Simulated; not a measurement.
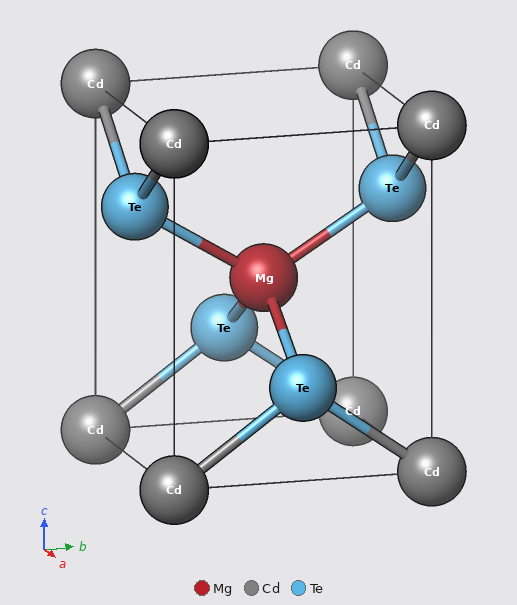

Figure: ball-and-stick view slightly off an axis. One conventional unit cell is framed, with atoms on its boundary repeated.

Pairs joined by sticks: Cd–Te up to 3.55 Å, Mg–Te up to 3.39 Å (cut-off distances).

What composition does the cell have?

Answer. MgCdTe2. The cell holds 1 Mg, 1 Cd, 2 Te, counting shared atoms by their share.

Which of the Bravais lattices applies?

Answer. Primitive tetragonal.

Space group?

Answer. P-4m2 (No. 115), with Mg on 1c, Cd on 1a and Te on 2g.

The structure was taken from a structure listed in the Materials Project. The cell was then strained or its atoms displaced on purpose. A calculation with the program used it as input.

The PBEsol single point behind this (4 atoms in its input) needed 20 s on one thread (processor not recorded). The program was a development build.
